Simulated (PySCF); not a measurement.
## Single-point calculation, with input and output: InAs

- system: InAs (F-43m, 2 atoms in the cell)
- method: Kohn-Sham DFT of a periodic cell in Gaussian orbitals, PBEsol, DZVP-MOLOPT-SR/GTH-PBE, no spin polarisation (PySCF 2.14.0)

The structure derives from an entry of the Crystallography Open Database. Its volume is 1.04 times that of the source entry. It belongs to a series of runs on one base structure; here: volume scaled by 1.04.

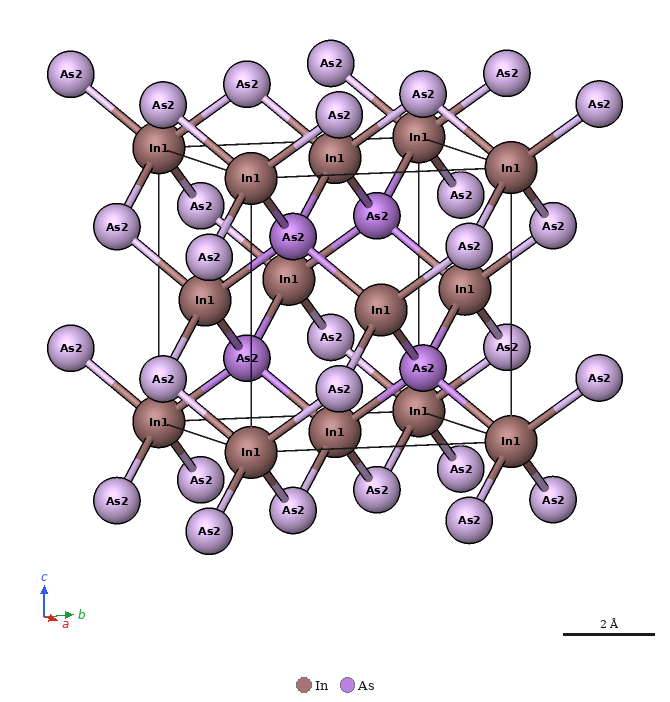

*The input geometry (ball-and-stick view of the cell 4 times as large as that of the calculation, set on its symmetry axes, seen slightly off an axis; neighbours outside the cell are drawn fainter; atoms are numbered from 1 in the order of the input). An atom can appear more than once, as a periodic image.*

### Results in brief

```tsv
quantity	value
outcome	converged
space group (tolerance 0.01 Å)	F-43m (216)
electrons treated	18
free energy	−1701.1717 eV
total energy	−1701.1646 eV
Fermi energy	6.451 eV
gap on the k-point mesh	none (metallic)
hardware	4 threads of Intel Xeon @ 2.50GHz (Skylake/Cascade Lake), 189 GiB of memory available, shared host
wall time	5.5 min (CPU time 21 min)
peak memory	0.66 GiB
```

Points of doubt noted for this run: coarse mesh. The k-point mesh may be coarse for a cell of this size, so the results may not be converged.

### Input file
```python
import json
import numpy as np
from pyscf.pbc import gto, scf, dft, df

cell = gto.Cell()
cell.basis = {'As': 'DZVP-MOLOPT-SR-GTH-q5', 'In': 'DZVP-MOLOPT-SR-GTH-q13'}
cell.pseudo = {'As': 'GTH-PBE-q5', 'In': 'GTH-PBE-q13'}
cell.fromfile('InAs.cif')
cell.ke_cutoff = 93  # hartree
cell.exp_to_discard = 0.02
cell.precision = 1e-08
cell.space_group_symmetry = True
cell.symmorphic = False
cell.max_memory = 5880  # MB
cell.verbose = 4
cell.build()

res = {}
kpts = cell.make_kpts([3, 3, 3], space_group_symmetry=True, time_reversal_symmetry=True)
cell.space_group_symmetry = False  # the mesh holds the operations; no search on the supercells of the integral code
mf = dft.KRKS(cell, kpts, xc='pbesol')
mf = mf.multigrid_numint()
mf = mf.smearing(sigma=0.00183747, method='fermi')  # hartree
mf.conv_tol = 1e-07
mf.max_cycle = 60

mf.kernel()
res.update(converged=bool(mf.converged), e_tot=mf.e_tot, nelec=cell.nelectron, nao=cell.nao, mesh=list(map(int, cell.mesh)), a=cell.lattice_vectors().tolist(), coords=cell.atom_coords().tolist(),
           mo_energy=[np.real(x).tolist() for x in mf.mo_energy], mo_occ=[np.real(x).tolist() for x in mf.mo_occ])
res.update(e_free=mf.e_free, e_zero=mf.e_zero)
res.update(kpts=kpts.kpts_scaled_ibz.tolist(), weights=kpts.weights_ibz.tolist())
res['parts'] = {k: float(np.real(v)) for k, v in mf.scf_summary.items() if np.isscalar(v)}
json.dump(res, open('results.json', 'w'))
if not mf.converged:
    raise SystemExit('SCF not converged')

print('levels (eV)')
for i, kp in enumerate(res['kpts'][:40]):
    print('k %7.4f %7.4f %7.4f  ' % tuple(kp), ' '.join('%.3f' % (x * 27.211386) for x in res['mo_energy'][i][:14]))

mf = mf.to_khf()  # unfold to the whole mesh
kpts = mf.kpts
# Mulliken populations
dm, s = np.asarray(mf.make_rdm1()), np.asarray(mf.get_ovlp())
sites = cell.aoslice_by_atom()[:, 2:]
tot = np.einsum('kij,kji->i', dm, s).real / len(kpts)
res['mulliken'] = [cell.atom_charge(i) - tot[a0:a1].sum() for i, (a0, a1) in enumerate(sites)]
print('Mulliken charges', np.round(res['mulliken'], 5))
res['done'] = True
json.dump(res, open('results.json', 'w'))
```

### File InAs.cif
```
data_InAs
_cell_length_a 4.32426214
_cell_length_b 4.32426214
_cell_length_c 4.32426214
_cell_angle_alpha 60.00000000
_cell_angle_beta 60.00000000
_cell_angle_gamma 60.00000000
_space_group_name_H-M_alt 'P1'
_space_group_name_Hall 'P 1'
_space_group_IT_number 1
loop_
_space_group_symop_operation_xyz
'x,y,z'
loop_
_atom_site_label
_atom_site_type_symbol
_atom_site_symmetry_multiplicity
_atom_site_Wyckoff_symbol
_atom_site_fract_x
_atom_site_fract_y
_atom_site_fract_z
_atom_site_occupancy
In1 In 1 a 0.0000000000 0.0000000000 0.0000000000 1
As1 As 1 a 0.7500000000 0.7500000000 0.7500000000 1
```

Command:
```bash
OMP_NUM_THREADS=4 python -u run.py > log
```

### The program's output
```
Discarded 0 diffused primitive functions, 0 contracted functions
time reversal: True
k-points in IBZ                         weights
  0:  0.000000,  0.000000,  0.000000    1/27
  1:  0.666667,  0.666667,  0.000000    6/27
  2:  0.666667,  0.666667,  0.333333    12/27
  3:  0.666667,  0.666667,  0.666667    8/27

******** <class 'pyscf.pbc.scf.smearing.SmearingKsymAdaptedKRKS'> ********
method = SmearingKsymAdaptedKRKS
initial guess = minao
damping factor = 0
level_shift factor = 0
DIIS = <class 'pyscf.scf.diis.CDIIS'>
diis_start_cycle = 1
diis_space = 8
diis_damp = 0
SCF conv_tol = 1e-07
SCF conv_tol_grad = None
SCF max_cycles = 60
direct_scf = True
direct_scf_tol = 1e-13

******** PBC SCF flags ********
N kpts (BZ) = 27
N kpts (IBZ) = 4
Exchange divergence treatment (exxdiv) = ewald
    madelung (= occupied orbital energy shift) = 0.1322449639199809
    Total energy shift due to Ewald probe charge = -1/2 * Nelec*madelung = -1.19020467528
DF object = <pyscf.pbc.df.fft.FFTDF object>
XC functionals = pbesol
small_rho_cutoff = 0
Uniform grid, mesh = [37 37 37]
Set gradient conv threshold to 0.000316228
nelec by numeric integration = 17.999999640404557
init E= -62.5148005672088
    sigma = 0.00183747  Optimized mu = 0.235576487615  entropy = 0.141855708435
nelec by numeric integration = 17.999999999991687
    Total E(T) = -62.5108237941458  Free energy = -62.5110844497544  E0 = -62.5109541219501
cycle= 1 E= -62.5108237941458  delta_E= 0.00398  |g|= 0.212  |ddm|= 4.61
    sigma = 0.00183747  Optimized mu = 0.243007748733  entropy = 0.141478958246
nelec by numeric integration = 18.00000000000396
    Total E(T) = -62.5096979069979  Free energy = -62.5099578703393  E0 = -62.5098278886686
cycle= 2 E= -62.5096979069979  delta_E= 0.00113  |g|= 0.229  |ddm|= 1.26
    sigma = 0.00183747  Optimized mu = 0.235160247917  entropy = 0.14146771969
nelec by numeric integration = 17.99999999999774
    Total E(T) = -62.5165735703517  Free energy = -62.5168335130426  E0 = -62.5167035416972
cycle= 3 E= -62.5165735703517  delta_E= -0.00688  |g|= 0.0204  |ddm|= 0.694
    sigma = 0.00183747  Optimized mu = 0.237134949031  entropy = 0.141460962339
nelec by numeric integration = 17.99999999999772
    Total E(T) = -62.51664573992  Free energy = -62.5169056701944  E0 = -62.5167757050572
cycle= 4 E= -62.51664573992  delta_E= -7.22e-05  |g|= 0.000971  |ddm|= 0.06
    sigma = 0.00183747  Optimized mu = 0.237052696537  entropy = 0.141461290877
nelec by numeric integration = 17.999999999997712
    Total E(T) = -62.5166458995946  Free energy = -62.5169058304727  E0 = -62.5167758650337
cycle= 5 E= -62.5166458995946  delta_E= -1.6e-07  |g|= 2.73e-05  |ddm|= 0.00306
    sigma = 0.00183747  Optimized mu = 0.2370535953  entropy = 0.141461284674
nelec by numeric integration = 17.99999999999773
    Total E(T) = -62.5166458997771  Free energy = -62.5169058306438  E0 = -62.5167758652105
cycle= 6 E= -62.5166458997771  delta_E= -1.82e-10  |g|= 1.01e-06  |ddm|= 7.76e-05
    sigma = 0.00183747  Optimized mu = 0.237053758045  entropy = 0.141461285104
```

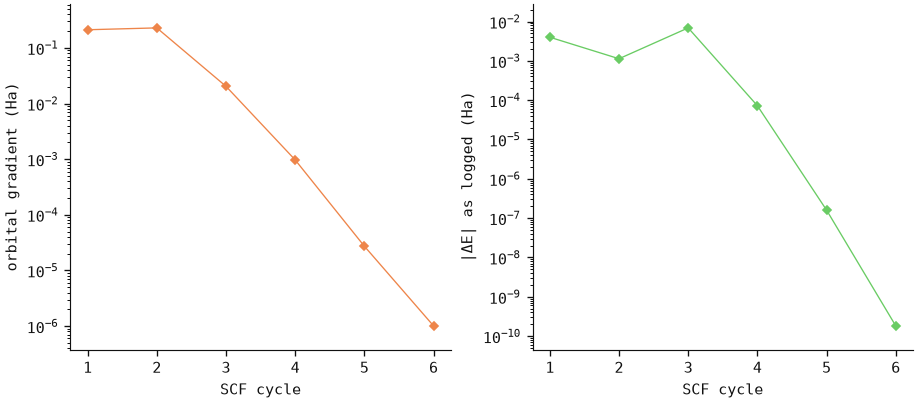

*Convergence of the self-consistent field: orbital gradient and size of the energy change against the SCF cycle.*

The residual falls almost steadily, with no more than small rises.

```
nelec by numeric integration = 17.99999999999772
    Total E(T) = -62.5166458997744  Free energy = -62.516905830642  E0 = -62.5167758652082
Extra cycle  E= -62.5166458997744  delta_E= 2.65e-12  |g|= 9.33e-07  |ddm|= 8.04e-06
converged SCF energy = -62.5166458997744
levels (eV)
k  0.0000  0.0000  0.0000   -7.982 -7.982 -7.982 -7.868 -7.868 -5.283 5.892 6.416 6.416 6.416 10.163 10.163 10.163 16.610
k  0.6667  0.6667  0.0000   -8.105 -7.927 -7.927 -7.892 -7.850 -4.028 1.626 4.515 4.515 8.097 8.904 13.769 13.769 14.093
k  0.6667  0.6667  0.3333   -8.108 -7.937 -7.926 -7.877 -7.860 -3.482 0.794 3.082 4.740 8.593 11.333 13.031 13.128 14.122
k  0.6667  0.6667  0.6667   -8.061 -7.959 -7.959 -7.863 -7.863 -4.351 1.646 5.621 5.621 7.290 11.022 11.022 12.444 16.248
Mulliken charges [ 0.06481 -0.06481]
```
